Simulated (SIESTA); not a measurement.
System: Ta (space group Fm-3m).

Method: DFT in numerical atomic orbitals with pseudopotentials, no spin polarisation; energies at scaled volumes of the given cell, shape and fractions fixed, counted from the fit's minimum, third-order Birch-Murnaghan fit (SIESTA 5.4.2). All runs: no spin polarisation.

- k mesh: 11×11×11
- occupations: Fermi–Dirac
- smearing width: 0.05 eV
- potentials: PseudoDojo 0.4 standard, converted to PSML, two zetas on semicore shells

Predict the pressure against volume, with one curve for each functional. The cases: PBEsol; LDA.

The fitted equilibrium volumes, smallest first, are LDA 17.832, PBEsol 18.368 Å³/atom. The fitted bulk moduli, smallest first, are PBEsol 209.7, LDA 216.0 GPa. For PBEsol, the pressure falls from 8.88 GPa at volume 17.66 Å³/atom to −14.89 GPa at 19.92 Å³/atom, and changes sign near 18.37 Å³/atom. For LDA, the pressure falls from 2.12 GPa at volume 17.66 Å³/atom to −19.95 GPa at 19.92 Å³/atom, and changes sign near 17.84 Å³/atom.

PBEsol:
```tsv
volume (Å³/atom)	pressure (GPa)
17.66	8.88
18.04	3.92
18.41	-0.55
18.79	-4.53
19.16	-8.28
19.54	-11.80
19.92	-14.89
```

LDA:
```tsv
volume (Å³/atom)	pressure (GPa)
17.66	2.12
18.04	-2.40
18.41	-6.52
18.79	-10.35
19.16	-13.86
19.54	-17.04
19.92	-19.95
```

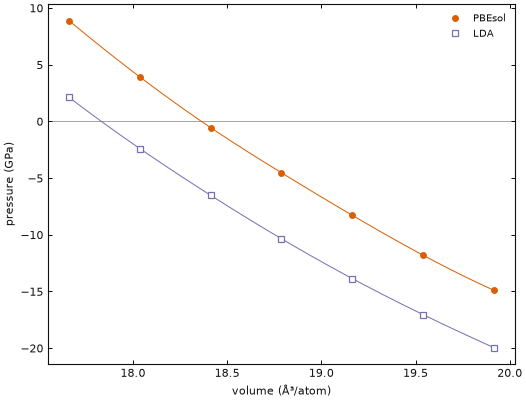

Note: mulliken charges mean little with such far-reaching orbitals; short basis over semicore shells.

Wall time of the runs: LDA single point (7 runs), 45 to 55 s each; PBEsol single point (7 runs), 46 to 56 s each; LDA equation of state, 5.8 min; PBEsol equation of state, 6 min. They ran on one thread of AMD EPYC 7R43 (Zen 3). This isn't a like-for-like benchmark. The hosts were shared with other jobs, which can slow a run.
